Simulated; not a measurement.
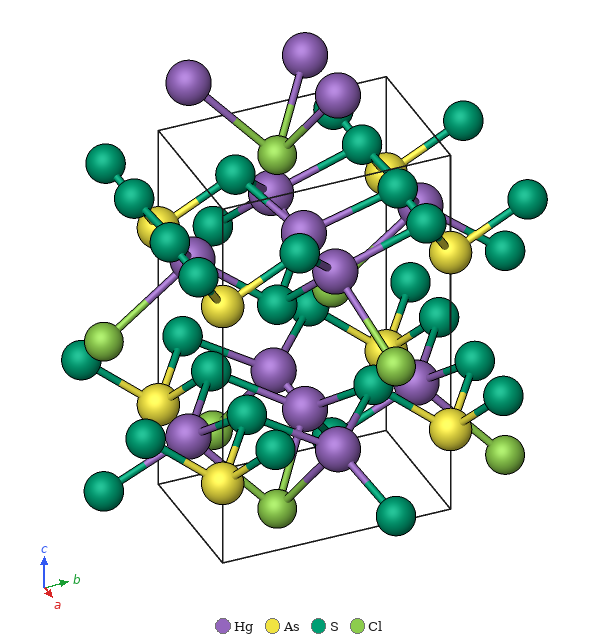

The image is a ball-and-stick drawing of a crystal, viewed slightly off an axis. The lines enclose the conventional unit cell; boundary atoms appear with their images. Atoms just outside the outline that bond to atoms inside are added.

Hg₃AsS₄Cl, space group P6_3mc (No. 186), a = 7.485 Å, b = 7.485 Å, c = 8.936 Å, α = 90.00°, β = 90.00°, γ = 120.00°. The model was built from a structure listed in the Materials Project. Earlier steps of the study, as a rule a relaxation of our own, may have changed the cell and positions, so they can lie some per cent off the listed ones. It went into a calculation with the program.

This one geometry was computed with an electronic-structure code (DFT, plane waves, PAW) at five levels of theory: r2SCAN, PBE0, PBE with spin-orbit coupling, HSE06 and PBE.

Q: Which level gives the highest pressure at this volume, and what does that say about its equilibrium volume?

A: Highest: PBE with spin-orbit coupling (2.4 GPa) and PBE (2.8 GPa), which points to the largest equilibrium volume. Lowest, with the smallest volume: r2SCAN (1.0 GPa), PBE0 (0.7 GPa) and HSE06 (0.9 GPa). Levels within 0.5 GPa of each other can't be told apart.

Q: How does the band gap change with the level of theory?

A: PBE: a gap of 1.40 eV, indirect; PBE with spin-orbit coupling: a gap of 1.40 eV, indirect; r2SCAN: a gap of 1.69 eV, indirect; HSE06: a gap of 2.26 eV, indirect; PBE0: a gap of 2.92 eV, indirect.

Q: Collect the results in a table.

A:
| level | cutoff (eV) | k-mesh of the run's cell | gap (eV) | pressure (GPa) |
| --- | --- | --- | --- | --- |
| r2SCAN | 500 | 6×6×4 | 1.69 | 1.0 |
| PBE0 | 420 | 3×3×2 | 2.92 | 0.7 |
| PBE with spin-orbit coupling | 420 | 6×6×4 | 1.40 | 2.4 |
| HSE06 | 420 | 3×3×2 | 2.26 | 0.9 |
| PBE | 420 | 6×6×4 | 1.40 | 2.8 |

Gaps are taken on the k-mesh, the band path or extra points of each run.

Time and hardware: 5 timed runs behind this (inputs of 18 atoms) needed 10 to 84 s of wall time each (median 21 s), on one NVIDIA H100 GPU, with 4 threads of AMD EPYC 7R13 (Zen 3). Among them: r2SCAN single point, 10 s; PBE band structure, 13 s; PBE0 single point, 75 s; HSE06 single point, 84 s. This isn't a like-for-like benchmark. The hosts were shared, so the times are rough. The program was a development build.
